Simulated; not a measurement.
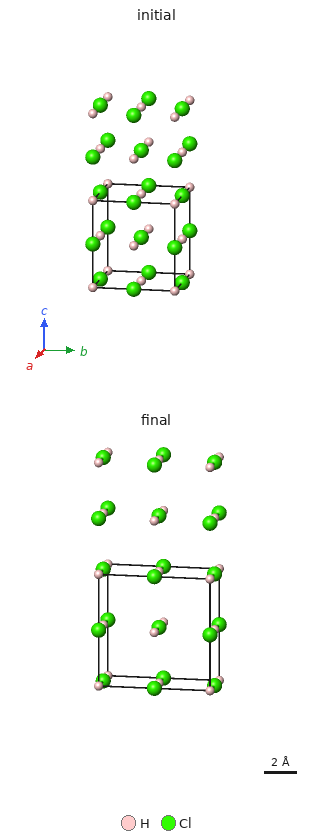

The structure of a crystal of HCl (set up in Fmmm) (coarse preliminary run) before (top) and after (bottom) a relaxation, at one scale.

A ball-and-stick model of the conventional cell (4 times the calculation's cell), repeated 1 × 1 × 2 with one cell outlined, seen slightly off an axis. Lengths and directions refer to the drawn axes.

These are results of DFT PBEsol, scalar-relativistic, plane waves, PAW, not measurements.

Input file:
```yaml
crystal:
  lattice:
    - [0.0, 2.675, 2.855]
    - [2.515, 0.0, 2.855]
    - [2.515, 2.675, 0.0]
  atoms:
    - { symbol: H, position: [0.0, 0.0, 0.0] }
    - { symbol: Cl, position: [0.5, 0.5, 0.5] }
basis:
  ecutwfc: 420
kpoints:
  mp_grid: { grid: [6, 6, 6] }
hamiltonian:
  xc: pbesol
scf:
  occupations: { method: gaussian, width: 0.1 }
output:
  forces: true
  stress: true
  eigenvalues: true
relax:
  adjacent_minimum: "off"
  f_tol: 0.05
  max_steps: 80
  cell: { stress_tol: 0.5 }
```

Run as
```bash
dft run input.yaml --threads 1 --pin off --max-ram 3072MiB --backend cpu --events-out ev --progress --plain --runs-dir out
```

### Describe what moved and what it gained.

No atom moves by more than 0.005 Å relative to the cell. The drawn cell changes as follows: a 5.030 → 3.070 Å (−39.0 %), b 5.350 → 7.271 Å (+35.9 %), c 5.710 → 7.333 Å (+28.4 %); the volume changes by +6.5 %. Among the contacts that change: H1–Cl2 2.515 → 1.535 Å. New near contacts form, among them: H1–Cl2 (2.52 → 1.53 Å). The space group, which depends on the tolerance, stays Fmmm (No. 69). Over 16 accepted moves (18 points after the start) the energy falls by 1225 meV per atom. All forces vanish by symmetry, so only the cell relaxes. The pressure goes from −10.79 to 0.08 GPa. The SCF was repeated twice at an unchanged geometry on a basis and grid sized afresh for the cell, which shifted the energy by 8.6 meV per atom at most. The run took 17 s on 1 thread of Arm Neoverse V2, on a shared host, peak memory 0.3 GiB.
